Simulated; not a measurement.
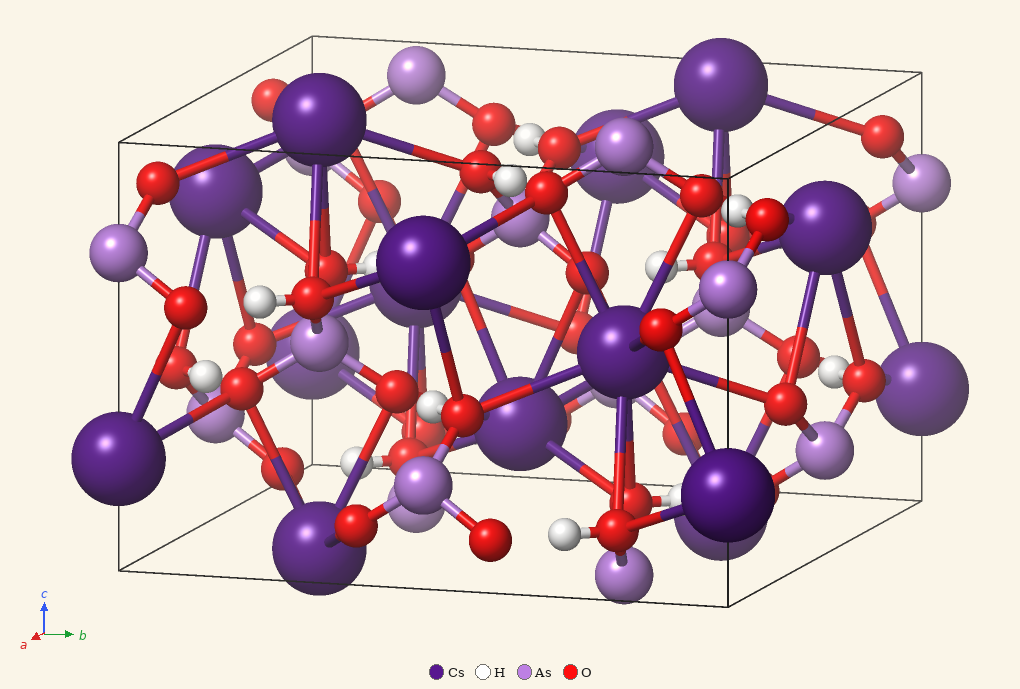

The image is a ball-and-stick drawing of a crystal, viewed slightly off an axis. The frame is the conventional unit cell; atoms at its boundary are shown with their periodic copies.

CsAsH2O4, space group Fdd2 (No. 43), a = 11.185 Å, b = 11.612 Å, c = 7.882 Å, α = 90.00°, β = 90.00°, γ = 90.00°. The structure comes from a structure listed in the Materials Project. Earlier steps of the study may have refined or changed the cell and positions. It went into a calculation with the program.

This one geometry was computed with an electronic-structure code (DFT, plane waves, PAW) at five levels of theory: PBE with spin-orbit coupling, PBE0, r2SCAN, PBE and HSE06. It was relaxed beforehand with r2SCAN.

> Which level gives the highest pressure at this volume, and what does that say about its equilibrium volume?

Highest: PBE with spin-orbit coupling (3.4 GPa) and PBE (3.4 GPa), which points to the largest equilibrium volume. Lowest, with the smallest volume: PBE0 (-0.2 GPa), r2SCAN (0.0 GPa) and HSE06 (-0.2 GPa). Levels within 0.5 GPa of each other can't be told apart.

> How does the band gap change with the level of theory?

PBE with spin-orbit coupling: a gap of 4.29 eV, direct; PBE: a gap of 4.29 eV, direct; r2SCAN: a gap of 4.87 eV, direct; HSE06: a gap of 6.06 eV, direct; PBE0: a gap of 6.82 eV, direct.

> Collect the results in a table.

| level | cutoff (eV) | k-mesh of the run's cell | gap (eV) | pressure (GPa) |
| --- | --- | --- | --- | --- |
| PBE with spin-orbit coupling | 420 | 4×4×4 | 4.29 | 3.4 |
| PBE0 | 420 | 4×4×4 | 6.82 | -0.2 |
| r2SCAN | 500 | 4×4×4 | 4.87 | 0.0 |
| PBE | 420 | 4×4×4 | 4.29 | 3.4 |
| HSE06 | 420 | 4×4×4 | 6.06 | -0.2 |

Gaps are taken on the k-mesh, the band path or extra points of each run.

Timing: 5 timed runs behind this (inputs of 16 atoms) needed 14 s to 3.6 min of wall time each (median 37 s), on one NVIDIA H100 GPU, with 2 threads of AMD EPYC 7R13 (Zen 3). Of these: r2SCAN single point, 14 s; PBE band structure, 22 s; HSE06 single point, 3.3 min; PBE0 single point, 3.6 min. Each time covers all that its run computed. The hosts were shared with other jobs. The program was a development build.
